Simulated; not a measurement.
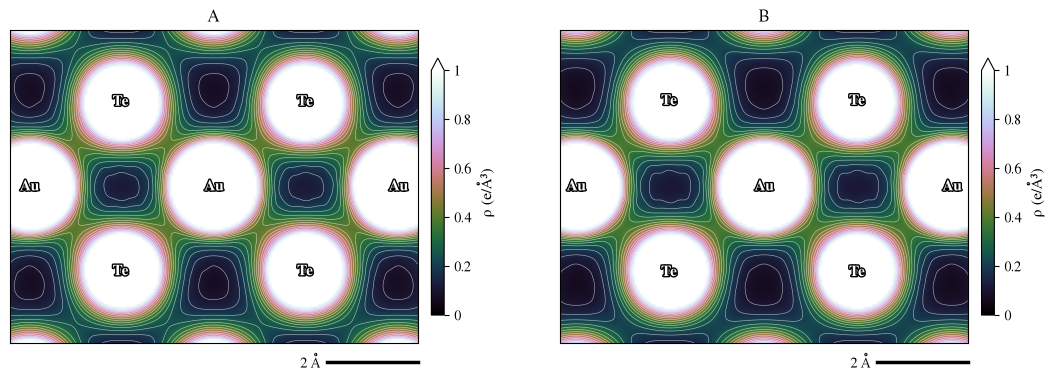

Te2Au. The valence pseudo-density of two cells that differ in size, on the (011̄) plane of each (indices in the axes of the calculation cell), at one length scale and on one colour scale; one has 24.0 and the other 25.3 Å³ an atom.

Space group P-3m1; computed without spin polarisation.

Method: DFT PBEsol, scalar-relativistic, plane waves, PAW.

The density is the valence pseudo-density of a PAW calculation; it isn't the true density close to the nuclei.

Q: Which panel shows the smaller cell, and what does the compression change?

A: Panel A is the smaller cell, by 5 % in volume. From the larger cell to the smaller, Te–Au goes from 2.81 to 2.77 Å, and the density at its midpoint from 0.38 to 0.41 e/Å³; the pressure goes from 0.0 to 5 GPa.

Timing: of two timed runs behind this (inputs of 3 atoms), the shorter took 86 s of wall time and the longer 1.9 min, on one thread of AMD EPYC (Zen 3) or Arm Neoverse V1. The hosts were shared, and the program was a development build.
